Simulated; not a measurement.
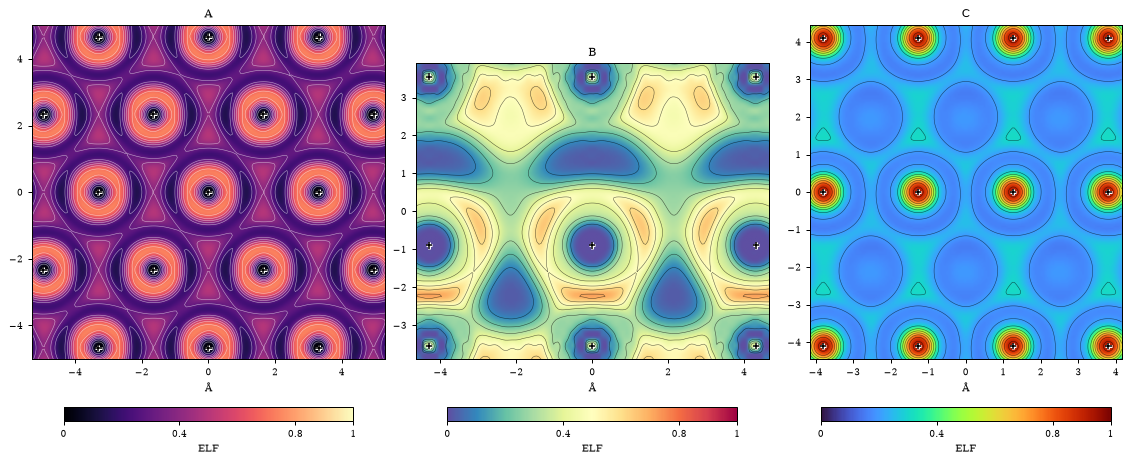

The ELF of 3 systems, each on a plane through atoms (crosses mark nuclei in the plane).

Level of theory: DFT PBEsol, scalar-relativistic, plane waves, PAW.

System 1: GaSb, the (100) plane of the conventional cell. Space group P6₃mc; a cell that goes back to a database of computed crystals (as listed there, or changed since), not necessarily the ambient phase.

```
CELL_PARAMETERS angstrom
4.30511 0.00000 0.00000
-2.15255 3.72833 0.00000
0.00000 0.00000 7.10086
ATOMIC_POSITIONS crystal
Ga 0.66667 0.33333 0.50050
Ga 0.33333 0.66667 0.00050
Sb 0.66667 0.33333 0.87440
Sb 0.33333 0.66667 0.37440
```

System 2: Ta, the (101̄) plane of the conventional cell. Space group Im-3m; computed pressure about −4 GPa in this cell; computed without spin polarisation.

System 3: Cu, the (100) plane of the conventional cell. Space group P-3m1; a structure from a database of computed crystals, not necessarily the ambient phase; changed on purpose from its base cell (atom 1 (Cu) moved by (+0.000, -0.100) A along y and z); not relaxed (largest force 0.8 eV/Å); computed without spin polarisation.

```
Cu
1.0
     2.53410    0.00000    0.00000
    -1.26705    2.19459    0.00000
     0.00000    0.00000    4.11257
Cu
2
Direct
  0.33333 0.66667 0.73784
  0.66667 0.33333 0.26216
```

### Match each panel to its system.

Panel A is system 2, Ta: the plane holds Ta. Ta–Ta (2.86 Å): the ELF is about 0.30 at the midpoint: no localised pair shows between them. Panel B is system 1, GaSb: the plane holds Ga and Sb. Ga–Sb (2.66 Å): the ELF peaks at about 0.70 between the atoms. Panel C is system 3, Cu: the plane holds Cu. Cu–Cu (2.53 Å): the ELF is about 0.20 at the midpoint (no localised pair shows between them).

Wall-clock times: PBEsol single point (2 runs), 3.4 to 47 s each on one thread; PBEsol cell relaxation (4 atoms), 38 s on 4 threads. They ran on various Arm Neoverse and Intel Xeon processors. Launch command of the longest: `dft run input.yaml --threads 1 --pin off --max-ram 2560MiB --backend cpu --events-out ev --progress --plain --runs-dir out`. The times give a sense of scale, and aren't a controlled comparison. The hosts were shared with other jobs. The program was a development build.
